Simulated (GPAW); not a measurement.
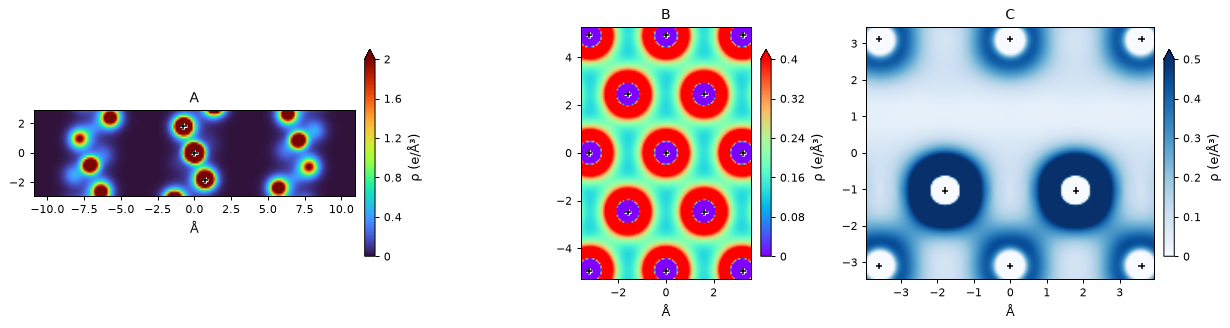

The valence electron density of 3 systems, each on a plane through atoms (crosses mark nuclei in the plane).

Method: GPAW, Kohn-Sham DFT of a periodic cell, PBE, GPAW PAW data sets (gpaw-data 1.2.1).

System 1: TiO2, the (111) plane of the conventional cell. Space group R-3m; a cell that goes back to a database of computed crystals (as listed there, or changed since), not necessarily the ambient phase.

System 2: SiSe, the (110) plane of the conventional cell. Space group P-6m2; a generated structure, not necessarily the stable one.

```xyz
2
Lattice="3.5952 0.0000 0.0000 -1.7976 3.1135 0.0000 0.0000 0.0000 3.5987" Properties=species:S:1:pos:R:3 pbc="T T T"
Si    1.7976    1.0378    1.7994
Se    0.0000    0.0000    0.0000
```

System 3: Ge, the (101̄) plane of the conventional cell. Space group I4/mmm; a generated structure, not necessarily the stable one.

```yaml
crystal:
  lattice:
    - [3.21684, 0.00000, 0.00000]
    - [0.00000, 3.21684, 0.00000]
    - [0.00000, 0.00000, 3.74636]
  atoms:
    - { symbol: Ge, position: [0.00000, 0.00000, 0.50000] }
    - { symbol: Ge, position: [0.50000, 0.50000, 0.00000] }
```

### Which map belongs to which system?

Panel A is system 1, TiO2: the plane holds Ti and O. Ti–O (1.98 Å): ρ is about 0.71 e/Å³ halfway. Panel B is system 3, Ge: the plane holds Ge. Ge–Ge (2.95 Å): ρ at the midpoint is about 0.2 e/Å³. Panel C is system 2, SiSe: the plane holds Si and Se. Si–Se (2.75 Å): the density is about 0.31 e/Å³ at the midpoint.

Cost: 3 timed runs behind this (PBE single point) took 14 s to 6.1 min of wall time each, on one thread of Arm Neoverse V2 or Intel Xeon at 2.6 GHz (Ice Lake). The hosts were shared, so the times are rough.
